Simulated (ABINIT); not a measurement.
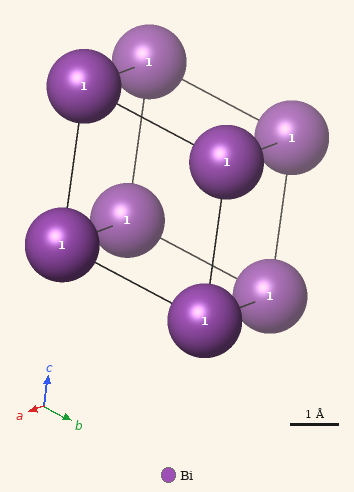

Figure 1. The input geometry (spheres-only view of the cell of the calculation, seen slightly off an axis; atoms are numbered from 1 in the order of the input). An atom can appear more than once, as a periodic image.

## Bi: geometry relaxation (part 1 of 2)

System: Bi (Im-3m, 1 atom in the cell).
Method: Kohn-Sham DFT of a periodic cell, LDA, PseudoDojo NC SR LDA v0.4.1 standard, no spin polarisation (ABINIT 10.8.3).

The structure derives from a Materials Project entry.

**Log**
```
.Version 10.8.3 of ABINIT
 Symmetries : space group Im -3 m (#229); Bravais cI (body-center cubic)
================================================================================
 Values of the parameters that define the memory need of the present run
     intxc =       0    ionmov =       2      iscf =       7    lmnmax =       6
     lnmax =       6     mgfft =      40  mpssoang =       3    mqgrid =    3001
     natom =       1  nloc_mem =       1    nspden =       1   nspinor =       1
    nsppol =       1      nsym =      48    n1xccc =    2501    ntypat =       1
    occopt =       3   xclevel =       1
       mpw =        2634          nfft =       64000          nkpt =          20
================================================================================
================================================================================

--------------------------------------------------------------------------------
------------- Echo of variables that govern the present computation ------------
--------------------------------------------------------------------------------
 -outvars: echo values of preprocessed input variables --------
            acell      6.4854235676E+00  6.4854235676E+00  6.4854235676E+00 Bohr
              amu      2.08980370E+02
          chkprim           0
      chksymtnons           0
          dilatmx      1.08000000E+00
             ecut      3.50000000E+01 Hartree
           ecutsm      5.00000000E-01 Hartree
           ionmov           2
              ixc           7
         kptrlatt        7    0    0      0    7    0      0    0    7
          kptrlen      4.53979650E+01
            natom           1
            nband          12
            ngfft          40      40      40
             nkpt          20
            nstep          80
             nsym          48
            ntime          50
           ntypat           1
           occopt           3
          optcell           2
           prtden           0
        prtebands           0
           prteig           0
            prtwf           0
            rprim     -5.7735026920E-01  5.7735026920E-01  5.7735026920E-01
                       5.7735026920E-01 -5.7735026920E-01  5.7735026920E-01
                       5.7735026920E-01  5.7735026920E-01 -5.7735026920E-01
          spgroup         229
           tolmxf      2.00000000E-05
           tolsym      1.00000000E-06
           tolvrs      1.00000000E-12
           tsmear      1.83746611E-03 Hartree
            typat      1
            znucl       83.00000

================================================================================

 chkinp: Checking input parameters for consistency.

================================================================================
== DATASET  1 ==================================================================

--- !DatasetInfo
iteration_state: {dtset: 1, }
dimensions: {natom: 1, nkpt: 20, mband: 12, nsppol: 1, nspinor: 1, nspden: 1, mpw: 2634, }
cutoff_energies: {ecut:  35.0, pawecutdg:  -1.0, }
electrons: {nelect:   1.50000000E+01, charge:   0.00000000E+00, occopt:   3.00000000E+00, tsmear:   1.83746611E-03, }
meta: {optdriver: 0, ionmov: 2, optcell: 2, iscf: 7, paral_kgb: 0, }
...

 Exchange-correlation functional for the present dataset will be:
  LDA: Perdew-Wang 92 LSD fit to Ceperley-Alder data - ixc=7
  J.P.Perdew and Y.Wang, PRB 45, 13244 (1992)

 Real(R)+Recip(G) space primitive vectors, cartesian coordinates (Bohr,Bohr^-1):
 R(1)= -3.7443610  3.7443610  3.7443610  G(1)=  0.0000000  0.1335341  0.1335341
 R(2)=  3.7443610 -3.7443610  3.7443610  G(2)=  0.1335341  0.0000000  0.1335341
 R(3)=  3.7443610  3.7443610 -3.7443610  G(3)=  0.1335341  0.1335341  0.0000000
 Unit cell volume ucvol=  2.0998736E+02 bohr^3
 Angles (23,13,12)=  1.09471221E+02  1.09471221E+02  1.09471221E+02 degrees

 getcut: wavevector=  0.0000  0.0000  0.0000  ngfft=  40  40  40
         ecut(hartree)=     40.824   => boxcut(ratio)=   2.14570

--- Pseudopotential description ------------------------------------------------
- pspini: atom type   1  psp file is ./Bi.upf
  83.00000  15.00000  180309                  znucl, zion, pspdat
12 -1012 2 -1 1454                            pspcod,pspxc,lmax,lloc,mmax
     nproj     2     2     2

   6.40615072E+02                                ecore*ucvol(ha*bohr**3)
--------------------------------------------------------------------------------

================================================================================

=== [ionmov= 2] Broyden-Fletcher-Goldfarb-Shanno method (forces)
================================================================================

--- Iteration: ( 1/50) Internal Cycle: (1/1)
--------------------------------------------------------------------------------

---SELF-CONSISTENT-FIELD CONVERGENCE--------------------------------------------

--- !BeginCycle
iteration_state: {dtset: 1, itime: 1, icycle: 1, }
solver: {iscf: 7, nstep: 80, nline: 4, wfoptalg: 0, }
tolerances: {tolvrs: 1.00E-12, }
...

     iter   Etot(hartree)      deltaE(h)  residm     vres2
 ETOT  1  -81.891644206148    -8.189E+01 7.634E-02 7.423E-01
 ETOT  2  -81.915205307973    -2.356E-02 5.141E-03 7.070E-01
 ETOT  3  -81.915288638992    -8.333E-05 1.149E-03 9.160E-02
 ETOT  4  -81.915299011955    -1.037E-05 4.957E-04 1.345E-03
 ETOT  5  -81.915299233543    -2.216E-07 1.926E-05 1.283E-05
 ETOT  6  -81.915299235475    -1.932E-09 2.446E-05 3.128E-09
 ETOT  7  -81.915299235478    -2.629E-12 3.876E-06 2.382E-09
 ETOT  8  -81.915299235480    -1.648E-12 2.137E-06 4.946E-11
 ETOT  9  -81.915299235478     1.137E-12 3.423E-06 3.541E-15

 At SCF step    9       vres2   =  3.54E-15 < tolvrs=  1.00E-12 =>converged.

 Cartesian components of stress tensor (hartree/bohr^3)
  sigma(1 1)=  7.80983289E-05  sigma(3 2)=  0.00000000E+00
  sigma(2 2)=  7.80983289E-05  sigma(3 1)=  0.00000000E+00
  sigma(3 3)=  7.80983289E-05  sigma(2 1)=  0.00000000E+00

--- !ResultsGS
iteration_state: {dtset: 1, itime: 1, icycle: 1, }
comment   : Summary of ground state results
lattice_vectors:
- [ -3.7443610,   3.7443610,   3.7443610, ]
- [  3.7443610,  -3.7443610,   3.7443610, ]
- [  3.7443610,   3.7443610,  -3.7443610, ]
lattice_lengths: [   6.48542,    6.48542,    6.48542, ]
lattice_angles: [109.471, 109.471, 109.471, ] # degrees, (23, 13, 12)
lattice_volume:   2.0998736E+02
convergence: {deltae:  1.137E-12, res2:  3.541E-15, residm:  3.423E-06, diffor: null, }
etotal    :  -8.19152992E+01
entropy   :   0.00000000E+00
fermie    :   2.19579598E-01
cartesian_stress_tensor: # hartree/bohr^3
- [  7.80983289E-05,   0.00000000E+00,   0.00000000E+00, ]
- [  0.00000000E+00,   7.80983289E-05,   0.00000000E+00, ]
- [  0.00000000E+00,   0.00000000E+00,   7.80983289E-05, ]
pressure_GPa:  -2.2977E+00
xred      :
- [  0.0000E+00,   0.0000E+00,   0.0000E+00, Bi]
cartesian_forces: # hartree/bohr
- [  0.00000000E+00,   0.00000000E+00,   0.00000000E+00, ]
force_length_stats: {min:   0.00000000E+00, max:   0.00000000E+00, mean:   0.00000000E+00, }
...

 Integrated electronic density in atomic spheres:
 ------------------------------------------------
 Atom  Sphere_radius  Integrated_density
    1        2.00000         10.71025243

---OUTPUT-----------------------------------------------------------------------

 Cartesian coordinates (xcart) [bohr]
  0.00000000000000E+00  0.00000000000000E+00  0.00000000000000E+00
 Reduced coordinates (xred)
  0.00000000000000E+00  0.00000000000000E+00  0.00000000000000E+00
 Cartesian forces (fcart) [Ha/bohr]; max,rms= 0.00000E+00 0.00000E+00 (free atoms)
  0.00000000000000E+00  0.00000000000000E+00  0.00000000000000E+00
 Gradient of E wrt nuclear positions in reduced coordinates (gred)
 -0.00000000000000E+00 -0.00000000000000E+00 -0.00000000000000E+00
 Scale of Primitive Cell (acell) [bohr]
  6.48542356760211E+00  6.48542356760211E+00  6.48542356760211E+00
 Real space primitive translations (rprimd) [bohr]
 -3.74436104263110E+00  3.74436104263110E+00  3.74436104263110E+00
  3.74436104263110E+00 -3.74436104263110E+00  3.74436104263110E+00
  3.74436104263110E+00  3.74436104263110E+00 -3.74436104263110E+00
 Unitary Cell Volume (ucvol) [Bohr^3]=  2.09987356129581E+02
 Angles (23,13,12)= [degrees]
  1.09471220634491E+02  1.09471220634491E+02  1.09471220634491E+02
 Lengths [Bohr]
  6.48542356771864E+00  6.48542356771864E+00  6.48542356771864E+00
 Stress tensor in cartesian coordinates (strten) [Ha/bohr^3]
  7.80983289104722E-05  0.00000000000000E+00  0.00000000000000E+00
  0.00000000000000E+00  7.80983289104722E-05  0.00000000000000E+00
  0.00000000000000E+00  0.00000000000000E+00  7.80983289104722E-05
 Total energy (etotal) [Ha]= -8.19152992354784E+01

--- Iteration: ( 2/50) Internal Cycle: (1/1)
--------------------------------------------------------------------------------

---SELF-CONSISTENT-FIELD CONVERGENCE--------------------------------------------

--- !BeginCycle
iteration_state: {dtset: 1, itime: 2, icycle: 1, }
solver: {iscf: 7, nstep: 80, nline: 4, wfoptalg: 0, }
tolerances: {tolvrs: 1.00E-12, }
...

     iter   Etot(hartree)      deltaE(h)  residm     vres2
 ETOT  1  -81.915178333190    -8.192E+01 8.631E-06 2.833E+00
 ETOT  2  -81.915398434493    -2.201E-04 1.246E-05 3.568E-02
 ETOT  3  -81.915404240919    -5.806E-06 3.992E-06 7.013E-03
 ETOT  4  -81.915404910776    -6.699E-07 7.975E-06 3.002E-05
 ETOT  5  -81.915404913560    -2.784E-09 2.707E-06 1.853E-07
 ETOT  6  -81.915404913574    -1.337E-11 6.449E-06 1.182E-09
 ETOT  7  -81.915404913572     1.307E-12 2.087E-06 7.690E-12
 ETOT  8  -81.915404913574    -1.990E-12 5.036E-06 2.494E-14

 At SCF step    8       vres2   =  2.49E-14 < tolvrs=  1.00E-12 =>converged.

 Cartesian components of stress tensor (hartree/bohr^3)
  sigma(1 1)=  6.53633474E-05  sigma(3 2)=  0.00000000E+00
  sigma(2 2)=  6.53633474E-05  sigma(3 1)=  0.00000000E+00
  sigma(3 3)=  6.53633474E-05  sigma(2 1)=  0.00000000E+00

--- !ResultsGS
iteration_state: {dtset: 1, itime: 2, icycle: 1, }
comment   : Summary of ground state results
lattice_vectors:
- [ -3.7355882,   3.7355882,   3.7355882, ]
- [  3.7355882,  -3.7355882,   3.7355882, ]
- [  3.7355882,   3.7355882,  -3.7355882, ]
lattice_lengths: [   6.47023,    6.47023,    6.47023, ]
lattice_angles: [109.471, 109.471, 109.471, ] # degrees, (23, 13, 12)
lattice_volume:   2.0851484E+02
convergence: {deltae: -1.990E-12, res2:  2.494E-14, residm:  5.036E-06, diffor: null, }
etotal    :  -8.19154049E+01
entropy   :   0.00000000E+00
fermie    :   2.22443454E-01
cartesian_stress_tensor: # hartree/bohr^3
- [  6.53633474E-05,   0.00000000E+00,   0.00000000E+00, ]
- [  0.00000000E+00,   6.53633474E-05,   0.00000000E+00, ]
- [  0.00000000E+00,   0.00000000E+00,   6.53633474E-05, ]
pressure_GPa:  -1.9231E+00
xred      :
- [  0.0000E+00,   0.0000E+00,   0.0000E+00, Bi]
cartesian_forces: # hartree/bohr
- [ -0.00000000E+00,  -0.00000000E+00,  -0.00000000E+00, ]
force_length_stats: {min:   0.00000000E+00, max:   0.00000000E+00, mean:   0.00000000E+00, }
...

 Integrated electronic density in atomic spheres:
 ------------------------------------------------
 Atom  Sphere_radius  Integrated_density
    1        2.00000         10.69210013

---OUTPUT-----------------------------------------------------------------------
```

Command: `mpirun --bind-to none -np 4 abinit run.abi > log 2>&1`.
